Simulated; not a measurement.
System: ZrS₃ (a slab or sheet, periodic in two directions).

Structure:
```yaml
crystal:
  lattice:
    - [3.61040, 0.00000, 0.00000]
    - [0.00000, 5.10080, 0.00000]
    - [0.00000, 0.00000, 37.86290]
  atoms:
    - { symbol: S, position: [0.25000, 0.63265, 0.42206] }
    - { symbol: S, position: [0.25000, 0.22357, 0.42211] }
    - { symbol: Zr, position: [0.75000, 0.42833, 0.46352] }
    - { symbol: S, position: [0.75000, 0.92834, 0.48702] }
    - { symbol: S, position: [0.25000, 0.42841, 0.51298] }
    - { symbol: Zr, position: [0.25000, 0.92842, 0.53648] }
    - { symbol: S, position: [0.75000, 0.13318, 0.57789] }
    - { symbol: S, position: [0.75000, 0.72410, 0.57794] }
```

How it was computed, with an electronic-structure code: a free-standing sheet under strain in its plane, atoms relaxed at each strain, energy counts from the given unstrained cell, the sheet is isolated along c, plane waves with PAW datasets, Γ-centred k mesh. Level: PBE with D3(BJ), no spin polarisation.

wave cutoff 420 eV; k mesh 8×6×1; occupations Gaussian; smearing width 0.02 eV; boundary isolated; strain kind along y.

Describe the result: the energy change against strain. The strain takes the values −2, 0, 2, 5 %.

The energy rises on both sides of the starting structure, which is therefore the lowest of these points. The energy change is 24 meV/cell at strain −2 % and 114 meV/cell at 5 %; the lowest computed point is at strain 0 % (0 meV/cell), and no other minimum shows.

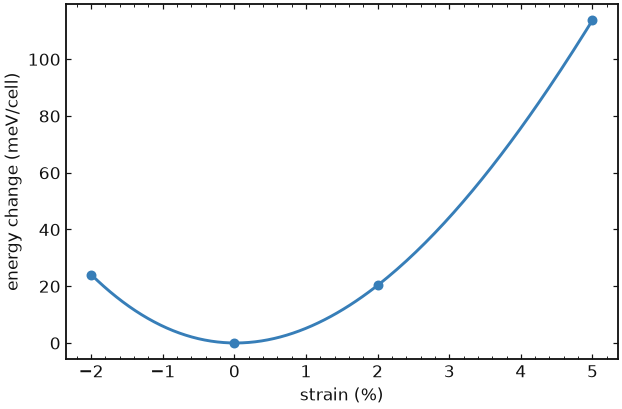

Wall times with 8 atoms in the input: PBE+D3(BJ) cell relaxation, 1.7 min on 2 threads of Intel Xeon 6975P-C (Granite Rapids); PBE+D3(BJ) relaxation (3 runs), 3.4 to 4.3 min each on 2 threads of Arm Neoverse N1. Launch command: `dft run input.yaml --threads 2 --pin off --max-ram 5120MiB --backend cpu --events-out ev --progress --plain --runs-dir out`. Each time covers all that its run computed. The hosts were shared, and the program was a development build.
